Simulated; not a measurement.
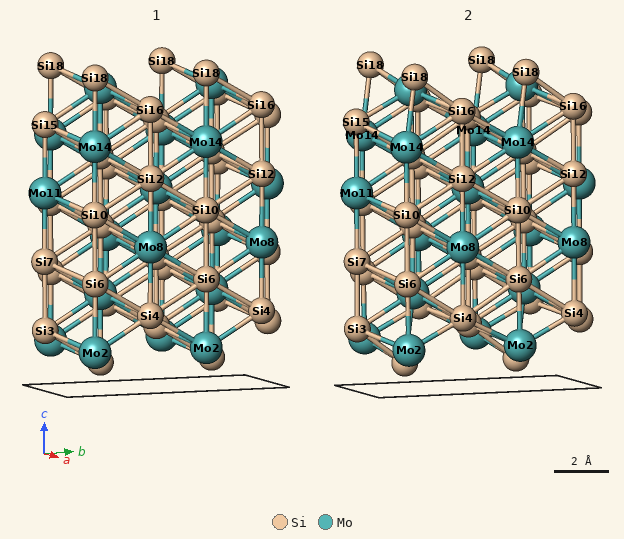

Two geometries of a slab of composition Si$_{2}$Mo (cut from the I4/mmm phase), drawn at one scale. One is the start of a relaxation, the other its converged end. The picture is a ball-and-stick view of the 1 × 2 repeat of the cell, outlined in the plane, without the vacuum (origin shifted), seen slightly off an axis.

Computed with DFT PBEsol, scalar-relativistic, plane waves, PAW. Set-up: plane-wave cutoff 420 eV; k-point mesh 8 × 8 × 1; occupations gaussian; smearing width 0.1 eV; no spin polarisation; dipole correction; atoms relaxed in a fixed cell; force threshold 0.02 eV/Å; at most 60 steps.

Q: Which geometry has the lower energy?

A: Structure 2 is the relaxed one. Case: (1 1 2) slab, atoms relaxed. The slab is the (1 1 2) face of Si2Mo. The largest moves relative to the structure's centre, 0.31 Å, are those of Si atoms. By element the largest moves are Si 0.31 Å, Mo 0.11 Å. The cell doesn't change. Some distances before and after: Si–Si 2.619 → 2.934 Å, Si–Si 2.580 → 2.362 Å, Mo–Si 2.599 → 2.474 Å, Mo–Si 2.599 → 2.693 Å. Among the angles between lasting bonds that change: Mo–Si–Mo 120.5° → 130.3°, Si–Si–Mo 60.2° → 65.5°. The energy falls by 0.599 eV per cell of the calculation in 6 accepted moves (7 points after the start). Largest force component: 1.4 eV/Å at the start, 0.01 eV/Å at the end. 1 step only repeated the SCF at the same geometry.

Timing: the PBEsol relaxation behind this (18 atoms in its input) took 15 min on 2 threads of Arm Neoverse V1, with a peak memory of 1.4 GiB. The command was `dft run input.yaml --threads 2 --pin off --max-ram 5120MiB --backend cpu --events-out ev --progress --plain --runs-dir out`. The host was shared with other jobs. The program was a development build.
